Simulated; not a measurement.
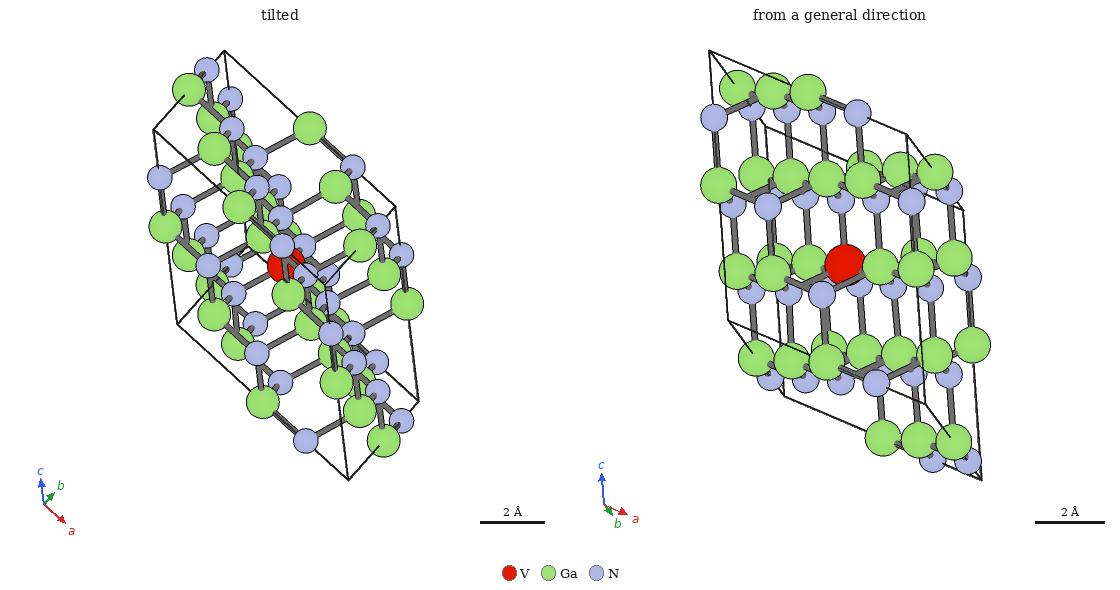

The crystal in a ball-and-stick representation, seen slightly off an axis and from a general direction. Lines trace the edges of the supercell. The host is GaN, in a cell of 32 sites, and the cell carries a charge of +1.

Q: Name the defect and give its surroundings.

A: Vanadium on a gallium site (a substitutional impurity). It is bonded to four N in a tetrahedral arrangement at about 1.9 Å.

Setup: DFT PBE, scalar-relativistic, plane waves, PAW; a basis cut at 420 eV, Brillouin-zone sampling on a 2×2×2 mesh, Gaussian smearing of 0.01 eV, collinear spins.

Q: Does the calculation give a net moment?

A: Yes, 1.0 μB in the cell.

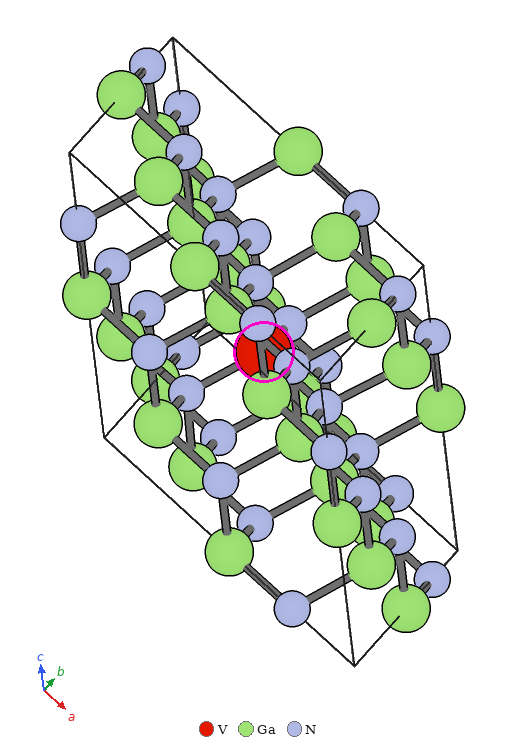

The same cell with a ring at the defect's site.

The atoms were relaxed in the host's cell with DFT PBE, scalar-relativistic, plane waves, PAW.

A run of the PBE relaxation behind this (32 atoms in its input) took 37 s of wall time on 4 threads of Arm Neoverse V2, with a peak memory of 1.6 GiB. The machine was shared, so the time is rough. The program was a development build.
